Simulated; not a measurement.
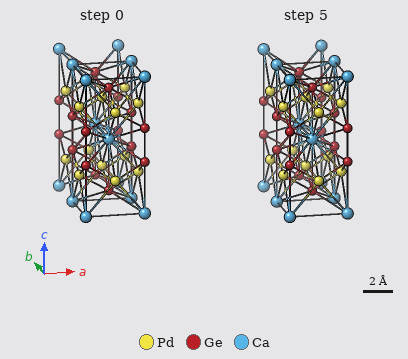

The structure of a crystal of CaGe$_{2}$Pd$_{2}$ (set up in I4/mmm) before (left) and after (right) a relaxation, at one scale.

The picture is a ball-and-stick view of the conventional cell (2 times the calculation's cell), repeated 1 × 2 × 1 with one cell outlined, seen slightly off an axis. Lengths and directions refer to the drawn axes.

The run lets cell and atoms move.

Level of theory: Kohn-Sham DFT of a periodic cell, PBEsol with D4, built-in PAW.

The input:
```yaml
crystal:
  lattice:
    - [-2.1545804327, 2.1545804327, 5.0560525547]
    - [2.1545804327, -2.1545804327, 5.0560525547]
    - [2.1545804327, 2.1545804327, -5.0560525547]
  atoms:
    - { symbol: Pd, position: [0.25, 0.75, 0.5] }
    - { symbol: Pd, position: [0.75, 0.25, 0.5] }
    - { symbol: Ge, position: [0.6237858, 0.6237858, 0.0] }
    - { symbol: Ge, position: [0.3762142, 0.3762142, 0.0] }
    - { symbol: Ca, position: [0.0, 0.0, 0.0] }
hamiltonian:
  xc: pbesol
  pseudopotentials: { kind: paw }
  dispersion: d4
kpoints:
  mp_grid: { grid: [9, 9, 9] }
scf:
  occupations: { method: fermi_dirac, width: 0.05 }
output:
  forces: true
  stress: true
  eigenvalues: true
  write_density: true
  write_potential: true
  elf: true
  volumetric_format: npy
relax:
  f_tol: 0.01
  max_steps: 40
  cell: { stress_tol: 0.05 }
```

Command:
```bash
dft run input.yaml --threads 2 --pin off --max-ram 5632MiB --backend cpu --events-out ev --progress --plain --runs-dir out
```

Summarise the run.

Answer. The largest moves relative to the cell, 0.020 Å, are those of Ge atoms. Pd and Ca stay in place. The drawn cell changes as follows: a = b 4.309 → 4.221 Å (−2.0 %), c 10.112 → 10.131 Å (+0.2 %); the volume changes by −3.9 %. Among the contacts that change: Ca–Ge 3.294 → 3.230 Å, Ge–Ge 2.503 → 2.469 Å, Ca–Ge 3.804 → 3.831 Å, Ge–Pd 2.504 → 2.478 Å. The space group stays I4/mmm (No. 139). After 4 accepted moves (5 points after the start) the energy has fallen by 8.8 meV per atom. The largest force component goes from 0.14 to 0.0064 eV/Å. The pressure goes from −3.72 to 0.00 GPa. At 1 point the geometry stayed and the basis and grid were re-selected for the new cell (energy shift of 0.2 meV per atom at most each time). The run took 64 s on 2 threads of Intel(R) Xeon(R) Platinum 8488C (Sapphire Rapids), on a shared host, peak memory 0.64 GiB.
